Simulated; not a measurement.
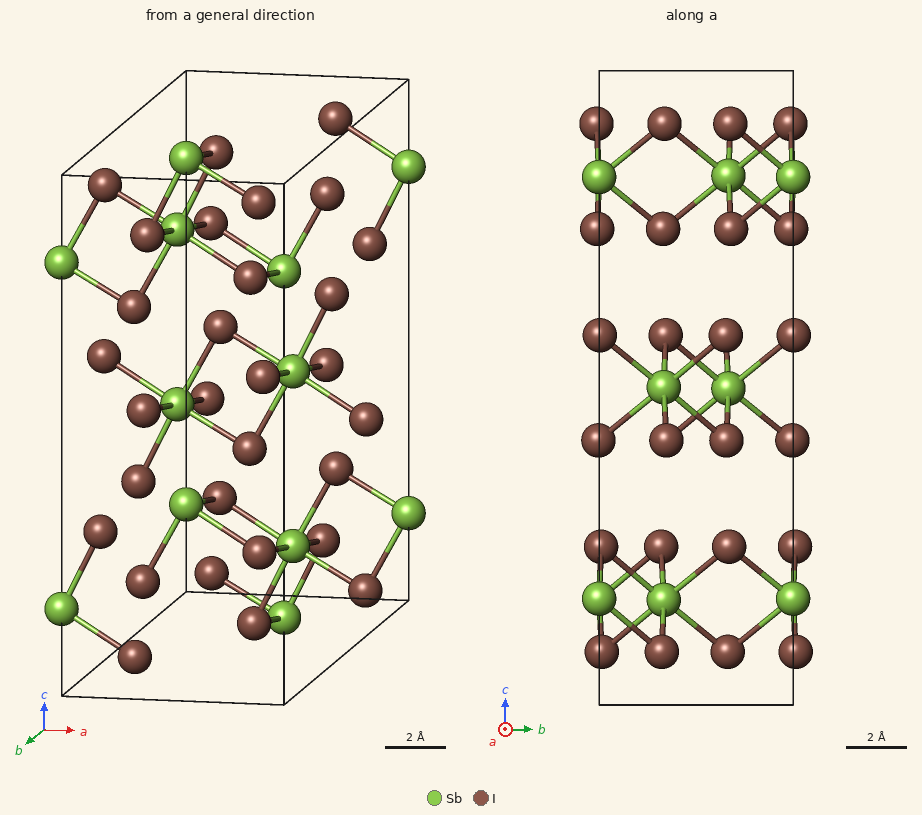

This ball-and-stick model is shown from a general direction and along the a axis. Lines trace the edges of the conventional unit cell.

Counted as bonded: I–Sb up to 3.61 Å (cut-off distances).

### Formula?

SbI$_{3}$. The cell holds 6 Sb, 18 I, counting shared atoms by their share.

### What are the crystal system and the lattice centring?

Rhombohedral (trigonal R) lattice; the crystal system is trigonal.

### Describe the coordination of Sb.

Each Sb has six I in an octahedral arrangement at about 3.0 to 3.1 Å.

### How many neighbours does I have, and of what kind?

Two Sb in a bent arrangement at about 3.0 to 3.1 Å.

### In how many dimensions do the bonds extend?

The contacts within bonding distance build SbI3 layers parallel to (001).

The structure comes from a structure listed in the Materials Project. Earlier steps of the study may have refined or changed the cell and positions. A calculation with the program used it as input.

The PBE+D3(BJ) single point behind this (8 atoms in its input) took 8.6 s on one thread of Arm Neoverse V2, with a peak memory of 0.62 GiB. The host was shared with other jobs. The program was a development build.
